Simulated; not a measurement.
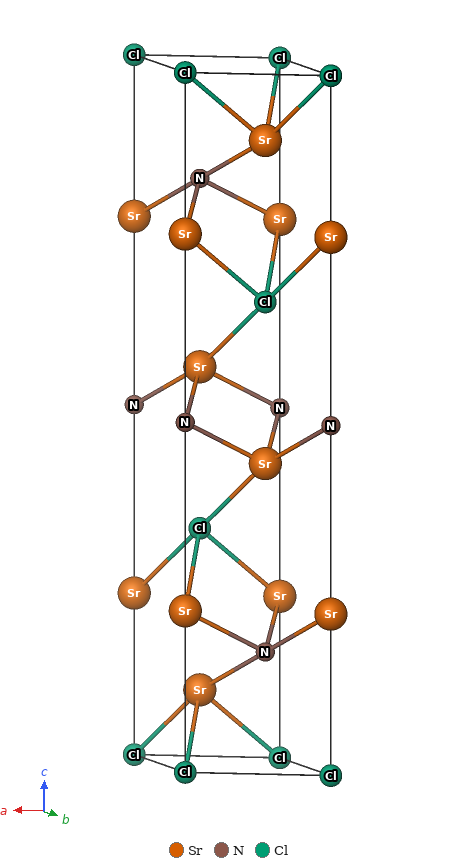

Shown here is a ball-and-stick view of the crystal, taken from a general direction. Thin lines show the conventional unit cell, with boundary atoms drawn in all their periodic places.

The lattice constants are a = 4.200 Å, b = 4.200 Å, c = 20.062 Å, α = 90.00°, β = 90.00°, γ = 120.00°.

Bonds shown: Cl–Sr up to 3.86 Å, N–Sr up to 3.46 Å (cut-off distances).

### Determine the stoichiometry.

Sr2NCl. The cell holds 6 Sr, 3 N, 3 Cl, counting shared atoms by their share.

### What are the crystal system and the lattice centring?

Rhombohedral (trigonal R) lattice; the crystal system is trigonal.

### Which space group does it belong to?

R-3m (No. 166), with Sr on 6c, N on 3b and Cl on 3a.

### How do the bonded atoms link up through the crystal?

The bonds build a three-dimensional framework.

Its origin is a structure as deposited in the Crystallography Open Database. The cell was then strained or its atoms displaced on purpose. The program was used for an electronic-structure calculation on it.

At this level of theory the run's own cell isn't at rest (stretched, at -8 GPa), so its distances can differ from those at equilibrium, the more so the softer the solid.

Timing: the LDA single point behind this (4 atoms in its input) took 28 s of wall time on one thread of Arm Neoverse V1, with a peak memory of 0.52 GiB. The command was `dft run input.yaml --threads 1 --pin off --max-ram 2560MiB --backend cpu --events-out ev --progress --plain --runs-dir out`. The host was shared, and the program was a development build.
